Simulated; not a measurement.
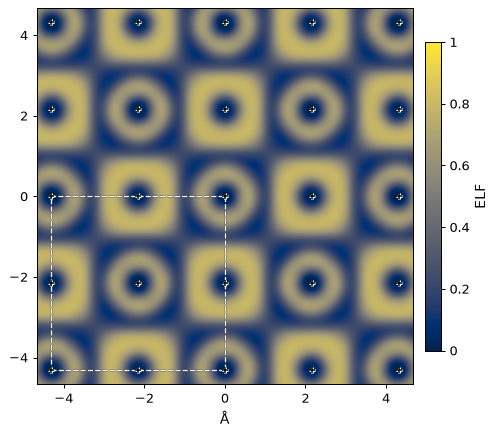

The ELF on a plane through atoms (crosses mark nuclei in the plane).

Computed with DFT PBEsol, scalar-relativistic, plane waves, PAW.

Candidates:
A. SiNi, a = 4.38 Å, b = 4.38 Å, c = 4.38 Å, α = 90.00°, β = 90.00°, γ = 90.00°. Space group P2₁3; changed on purpose from its base cell (volume × 0.94, shape and atoms relaxed); computed pressure about 14 GPa in this cell; computed without spin polarisation.
B. TiC, a = 4.32 Å, b = 4.32 Å, c = 4.32 Å, α = 90.00°, β = 90.00°, γ = 90.00°. Space group Fm-3m; computed pressure about −5 GPa in this cell; computed without spin polarisation.
C. Ni$_{3}$Ge, a = 3.52 Å, b = 3.52 Å, c = 3.52 Å, α = 90.00°, β = 90.00°, γ = 90.00°. Space group Pm-3m; a cell that goes back to a database of computed crystals (as listed there, or changed since), not necessarily the ambient phase; computed without spin polarisation.

> Which candidate gave the map?

Candidate B: TiC on the (100) plane of the conventional cell, which holds Ti and C. Ti–C (2.16 Å): the ELF peaks at about 0.80 in the valence shell of C, 0.7 Å from its nucleus, and is about 0.30 at the midpoint.

Wall time of the runs: PBEsol single point (2 runs, 2 to 4 atoms), 3 to 88 s each on one thread; PBEsol relaxation (8 atoms), 62 s on 2 threads. They ran on various AMD EPYC and Arm Neoverse processors. This isn't a like-for-like benchmark. The hosts were shared with other jobs. The program was a development build.
